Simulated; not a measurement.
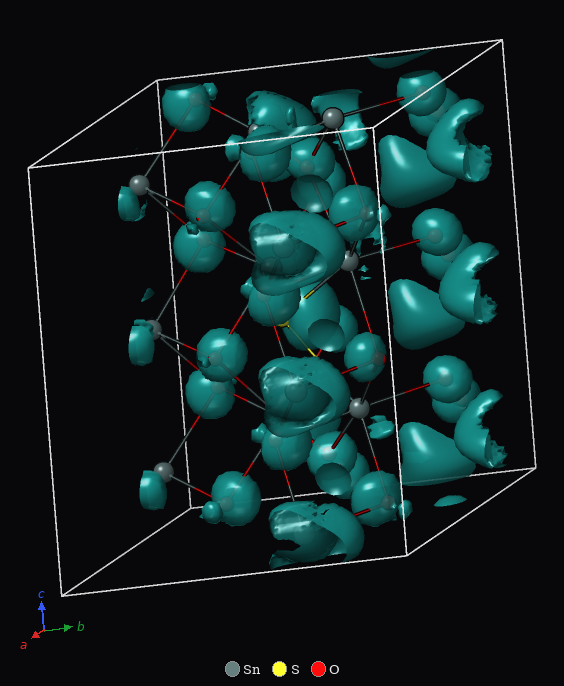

Figure. S on an oxygen site in SnO2 (36-site supercell, relaxed). Density of the Kohn–Sham states between +0.77 and +1.38 eV from the Fermi level (set midway between the highest filled and lowest empty level), scaled to one electron: teal surface at 0.006 1/Å³, in the supercell (defect at the centre) seen slightly off an axis.

Host space group I4/m; k mesh 2×2×1, Gaussian smearing of 0.05 eV; spin-polarised. The S atom has relaxed 0.7 Å away from where it was put; distances are from its end position. The host cell comes from a database of computed structures, not from a measurement. Periodic copies of the defect are only 7.8 Å apart, so its states may overlap. The defect started at one place with small seeded moments; other sites and spin states weren't tried.

The calculation used an electronic-structure code, DFT PBE, scalar-relativistic, plane waves, PAW.

The plotted fields are those of the smooth pseudo-waves, so they aren't physical inside the PAW spheres.

Is this a localised defect state, and where does it sit?

The state is spread over much of the cell: about 10 % lies on the four atoms within 2.5 Å of the site, out of 36.
Shares are sums over atomic cells sized by the Bader volumes.
Projected on a minimal set of atomic orbitals, a measure other than the cells, its character is Sn 5s (55 %), O 2p (20 %) and O 2s (20 %).
The window holds 0.5 one-electron states a cell.
The perfect supercell's gap on this k mesh is 1.8 eV (semilocal functionals narrow gaps, and a coarse mesh can miss the band edges).

Timing: 4 timed runs behind this (inputs of 36 atoms) took 2.4 to 62 s of wall time each, on 4 threads of AMD EPYC 9R45 (Zen 5). Launch command: `dft run input.yaml --threads 4 --pin off --max-ram 10240MiB --backend cpu --events-out ev --progress --plain --runs-dir out`. The machines were shared, and the program was a development build.
